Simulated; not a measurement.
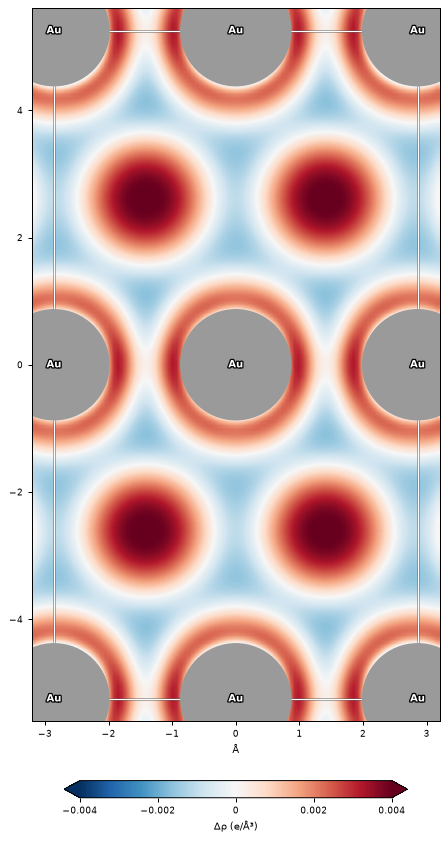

Pb₂Au: difference of two self-consistent densities at the same geometry, ρ(LDA) − ρ(PBEsol), on the (11̄0) plane of the conventional cell. Grey discs cover the cores, where the PAW densities can't be compared. Cores are masked to 0.9 Å (Pb) and 0.9 Å (Au).

Space group Ibam. Spin-orbit coupling, left out here, splits and shifts the levels of such heavy elements, by tenths of an eV up to several eV. The cell comes from a database of computed structures, not from a measurement.

Both runs: unnamed code, scalar-relativistic, plane waves and PAW, same cutoff, k-points and PAW files (made with PBE).

### How does the change of level move the electrons?

Against PBEsol, and outside the masked cores, the largest gain lies at the edge of the masked core of Pb, and the largest loss, 0.002 e/Å³, lies 1.9 Å from a gold nucleus and 2.1 Å from a lead one. Bader charges are Pb +0.29 and Au −0.58 e with PBEsol and Pb +0.29 and Au −0.57 e with LDA. Among metals such charges hang on how the charge between the atoms is shared out. At this volume the pressure is −2 GPa with PBEsol and −4 GPa with LDA.

Run times: 68 s (LDA) and 79 s (base cell), on 2 threads of Arm Neoverse N1, with other jobs on the host.
